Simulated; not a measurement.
Start from this file.

```
Ti Al C
1.0
     3.05048    0.00000    0.00000
    -1.52524    2.64179    0.00000
     0.00000    0.00000   18.50277
Ti Al C
6 2 4
Direct
  0.00000 0.00000 0.00000
  0.00000 0.00000 0.50000
  0.33333 0.66667 0.12687
  0.66667 0.33333 0.62687
  0.33333 0.66667 0.37313
  0.66667 0.33333 0.87313
  0.00000 0.00000 0.25000
  0.00000 0.00000 0.75000
  0.33333 0.66667 0.56917
  0.66667 0.33333 0.06917
  0.33333 0.66667 0.93083
  0.66667 0.33333 0.43083
```

Question: What would you see if this were drawn?

Answer: The structure is one of Ti3AlC2. Its lattice is primitive hexagonal, its space group P6_3/mmc (No. 194). Counting shared atoms by their share gives 6 Ti, 2 Al, 4 C, or 12 atoms. The coordination, counted out to bonding distance, is Ti 9 to 12 (mean 10.0), Al 12 and C 6. Some metal-metal contacts may not be counted.

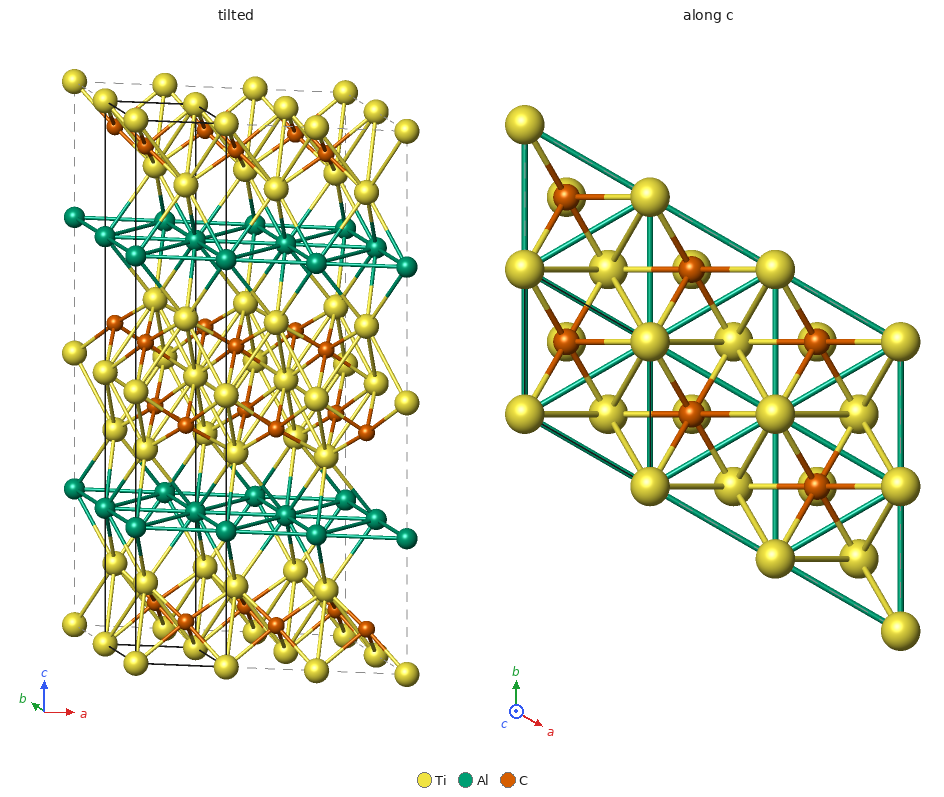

A ball-and-stick rendering, viewed slightly off an axis and along the c axis. The conventional unit cell (solid box) is repeated to 3×2×1 cells. Colours: titanium yellow, aluminium teal, carbon orange.

Its origin is a structure as deposited in the Crystallography Open Database. Earlier steps of the study, as a rule a relaxation of our own, may have changed the cell and positions, so they can lie some per cent off the listed ones. It was the input of a calculation with the program.

Cost: a run of the PBEsol single point behind this (12 atoms in its input) needed 12 s (wall time) on 4 threads of Intel Xeon 6975P-C (Granite Rapids), with a peak memory of 1 GiB. The command was `dft run input.yaml --threads 4 --pin off --max-ram 10240MiB --backend cpu --events-out ev --progress --plain --runs-dir out`. The host was shared, so the time is rough. The program was a development build.
